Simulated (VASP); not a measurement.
# A series of single points on ScCd

System: ScCd (Pm-3m, 2 atoms in the cell).
Method: Kohn-Sham DFT of a periodic cell, PBE, VASP PAW PBE potentials, recommended, no spin polarisation (VASP 6.6.1).

The 7 runs differ only in the geometry, by an even scaling of the cell at fixed fractional positions. The structure derives from a Materials Project entry.

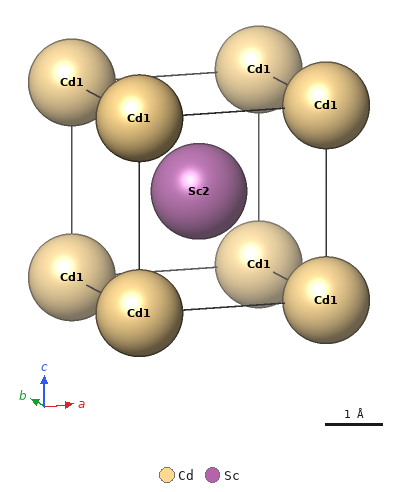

Figure 1. The structure of run 4 (spheres-only view of the cell of the calculation, seen slightly off an axis; atoms are numbered from 1 in the order of the input).

### INCAR of run 4
```
SYSTEM = ScCd
PREC = Accurate
ENCUT = 520
EDIFF = 1E-7
ISMEAR = -1
SIGMA = 0.05
LREAL = .False.
LASPH = .True.
NELM = 80
ALGO = Normal
ISIF = 2
LWAVE = .False.
LCHARG = .False.
GGA = PE
NBANDS = 18
```

### KPOINTS of run 4
```
regular mesh
0
Gamma
  8 8 8
  0 0 0
```

### POSCAR of run 4
```
ScCd
1.0
    3.5262555900      0.0000000000      0.0000000000
    0.0000000000      3.5262555900      0.0000000000
    0.0000000000      0.0000000000      3.5262555900
Cd Sc
1 1
Direct
    0.0000000000      0.0000000000      0.0000000000
    0.5000000000      0.5000000000      0.5000000000
```

Command:
```bash
cat potpaw_PBE.64/Cd/POTCAR potpaw_PBE.64/Sc_sv/POTCAR > POTCAR
mpirun -np 1 vasp_std > vasp.out
```

Run 6 has the same physical settings and fractional positions; its lattice vectors (Å) are:
```
   3.572659    0.000000    0.000000
   0.000000    3.572659    0.000000
   0.000000    0.000000    3.572659
```

### Results, with one run withheld

```csv
run,volume per atom (Å³),"free energy per atom, from the lowest run given (meV)",pressure (GPa)
1,20.608,30.44,6.21
2,21.047,15.96,4.32
3,21.485,6.39,2.62
4,21.924,1.22,1.11
5,22.362,0.00,−0.26
6,22.801,?,?
7,23.239,7.78,−2.57
```

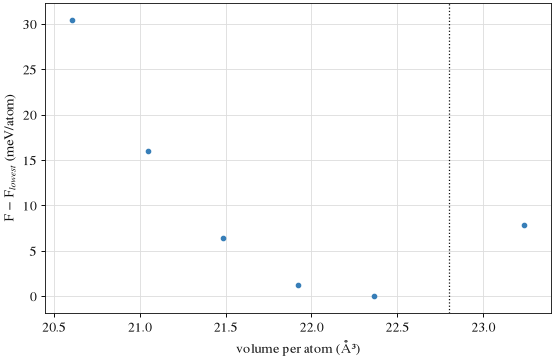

Figure 2. Free energy per atom of the runs given; the dotted line marks run 6.

Fit the runs given and predict run 6.

A cubic polynomial in V^(−2/3) (the Birch–Murnaghan form), fitted to the 6 runs given, misses them by at most 0.01 meV per atom. With x = V^(−2/3) − 0.12834 Å⁻², it reads F = 2.7773 + 2737.5 x + 6.643e+05 x² + 1.3625e+06 x³ (meV per atom). At run 6 it gives 2.31 meV per atom, and the run itself gives 2.31. The slope of the fit gives a pressure −dF/dV of −1.44 GPa there, and the run prints −1.48 GPa. The fit has its minimum at 22.288 Å³ per atom, where V d²F/dV² gives 66.8 GPa: the bulk modulus at this level, since symmetry fixes the shape and the positions.

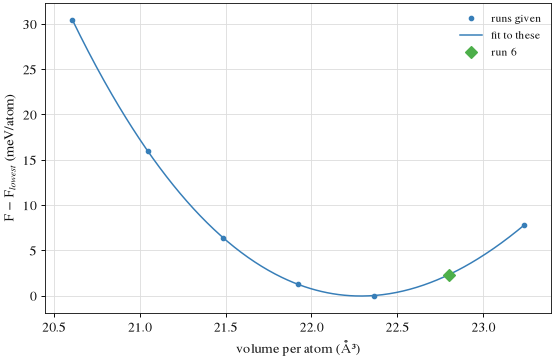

Figure 3. The fit and the withheld run.

### OSZICAR and lines of OUTCAR (run 6)
```
N       E                     dE             d eps       ncg     rms          rms(c)
DAV:   1     0.249713907993E+03    0.24971E+03   -0.12138E+04  1308   0.133E+03
DAV:   2     0.227588752235E+01   -0.24744E+03   -0.24191E+03  1292   0.411E+02
DAV:   3    -0.849795547686E+01   -0.10774E+02   -0.10562E+02  1704   0.104E+02
DAV:   4    -0.865820876345E+01   -0.16025E+00   -0.16003E+00  1652   0.126E+01
DAV:   5    -0.866103778092E+01   -0.28290E-02   -0.28289E-02  1640   0.158E+00    0.602E+00
DAV:   6    -0.765937234057E+01    0.10017E+01   -0.25943E+00  1632   0.163E+01    0.212E+00
DAV:   7    -0.760075665101E+01    0.58616E-01   -0.23110E-01  1658   0.439E+00    0.145E+00
DAV:   8    -0.759546318522E+01    0.52935E-02   -0.16931E-02  1620   0.150E+00    0.378E-01
DAV:   9    -0.759498274353E+01    0.48044E-03   -0.76118E-03  1652   0.804E-01    0.103E-01
DAV:  10    -0.759485481127E+01    0.12793E-03   -0.23368E-03  1638   0.451E-01    0.537E-02
DAV:  11    -0.759481211427E+01    0.42697E-04   -0.27459E-04  1622   0.175E-01    0.908E-03
DAV:  12    -0.759481226087E+01   -0.14661E-06   -0.32449E-06  1644   0.172E-02    0.415E-03
DAV:  13    -0.759481214305E+01    0.11782E-06   -0.16235E-06  1640   0.115E-02    0.806E-04
DAV:  14    -0.759481225719E+01   -0.11414E-06   -0.20758E-08   668   0.117E-03    0.126E-04
DAV:  15    -0.759481225153E+01    0.56634E-08   -0.25896E-09   654   0.947E-04
   1 F= -.75948123E+01 E0= -.75853791E+01  d E =-.188664E-01
[... from OUTCAR:]
  free energy    TOTEN  =        -7.59481225 eV
  energy without entropy =       -7.57594586  energy(sigma->0) =       -7.58537905
 E-fermi :   3.4190     XC(G=0): -10.4861     alpha+bet : -8.9265
  free  energy   TOTEN  =        -7.5948122515 eV
  energy  without entropy=       -7.5759458580  energy(sigma->0) =       -7.58537905
```

Wall times with 2 atoms in the input: PBE equation of state (6 runs), 31 to 45 s each; PBE single point, 40 s. They ran on one MPI rank of Intel Xeon Platinum 8375C (Ice Lake). This isn't a like-for-like benchmark. The hosts were shared with other jobs, which can slow a run.
